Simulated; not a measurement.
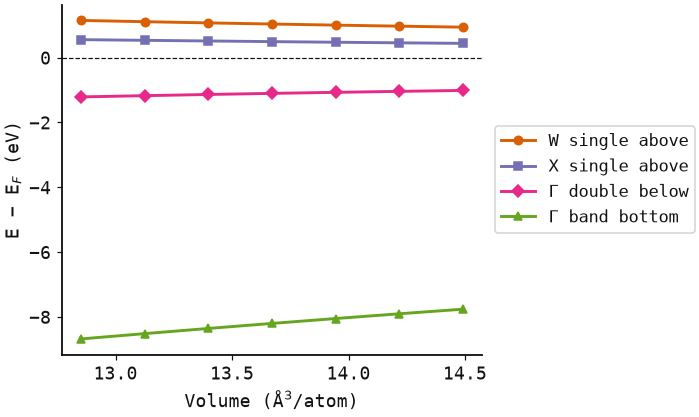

Levels at named k points against volume, from the Fermi level of each run. Each is named by its point, its degeneracy (spin aside) and its side of the Fermi level at the middle volume, where it is the nearest level on that side; the band bottom is the lowest valence level above the core-like shells.

System: fcc Rh, space group Fm-3m (No. 225), 1 atom in the primitive cell. The cell is scaled at fixed shape and fractional positions; at the middle volume, cubic a = 3.796 Å. r2SCAN, built-in PAW, no spin polarisation, no spin-orbit coupling, 12×12×12 k mesh, 500 eV cutoff, Fermi-Dirac smearing of 0.05 eV.

**How does each level move against the Fermi level from 12.85 Å³/atom to 14.49 Å³/atom?**

W single above goes from +1.15 to +0.94 eV, X single above goes from +0.55 to +0.44 eV, Γ double below goes from −1.21 to −1.01 eV and Γ band bottom goes from −8.68 to −7.76 eV.

**How does the occupied bandwidth scale with volume?**

The Fermi level lies 8.68 eV above the band bottom at the smallest volume and 7.76 eV at the largest, a power law of about V^−0.93.

**Does any of these levels cross the Fermi level?**

No: each stays on its side over the whole range; the nearest approach is 0.44 eV.

```
       volume  W single above (eV)  X single above (eV)  Γ double below (eV)  Γ band bottom (eV)
12.85 Å³/atom                 1.15                 0.55                −1.21               −8.68
13.12 Å³/atom                 1.11                 0.53                −1.18               −8.52
13.40 Å³/atom                 1.07                 0.51                −1.14               −8.36
13.67 Å³/atom                 1.03                 0.49                −1.10               −8.20
13.94 Å³/atom                 1.00                 0.47                −1.07               −8.05
14.22 Å³/atom                 0.97                 0.46                −1.04               −7.91
14.49 Å³/atom                 0.94                 0.44                −1.01               −7.76
```

The PAW data sets were made with another functional. The Fermi level is that of this mesh and smearing. The pressure runs from 22 to −14 GPa along the series.

Cost: 7 timed runs behind this (r2SCAN single point) took 1.4 to 2.3 s of wall time each (median 1.7 s), on one thread of Intel Xeon at 2.3 GHz. Launch command: `dft run input.yaml --threads 1 --pin off --max-ram 3584MiB --backend cpu --events-out ev --progress --plain --runs-dir out`. The hosts were shared, and the program was a development build.
